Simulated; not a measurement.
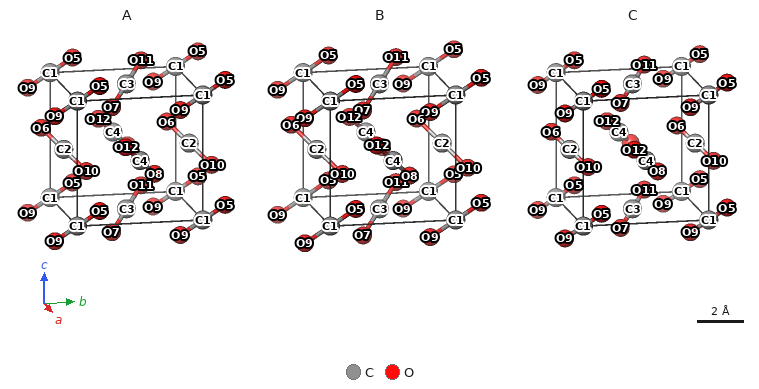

3 geometries from one relaxation of solid CO2 (set up in Pa-3), in shuffled order. The picture is a ball-and-stick view of the cell of the calculation, seen slightly off an axis.

Computed with an electronic-structure code, DFT, PBE, plane-wave PAW, default files, scalar-relativistic. (plane-wave cutoff 420 eV; k-point mesh 4 × 4 × 4; occupations fermi dirac; smearing width 0.02 eV; no spin polarisation; atoms relaxed in a fixed cell; force threshold 0.02 eV/Å; at most 60 steps)

Q: Order the frames from highest to lowest energy.

A: B, A, C. They are steps 0, 1, 6, at +2762 meV per atom, +1344 meV per atom relative to the last. Over 4 accepted moves (6 points after the start) the energy falls by 2762 meV per atom. The largest force component goes from 5.8 to 0.011 eV/Å. The line search rejected the trial step at point 3 of the run, counted from 0. 1 step only repeated the SCF at the same geometry. The largest moves, 0.46 Å, are those of 8 atoms (O5, O6, O7, O8 and others). O5 goes along [−1 −1 −1]. C stays in place. The cell doesn't change. Some distances before and after: C1–O5 1.626 → 1.168 Å. The space group stays Pa-3 (No. 205). The run took about 14 core-seconds on a shared host.
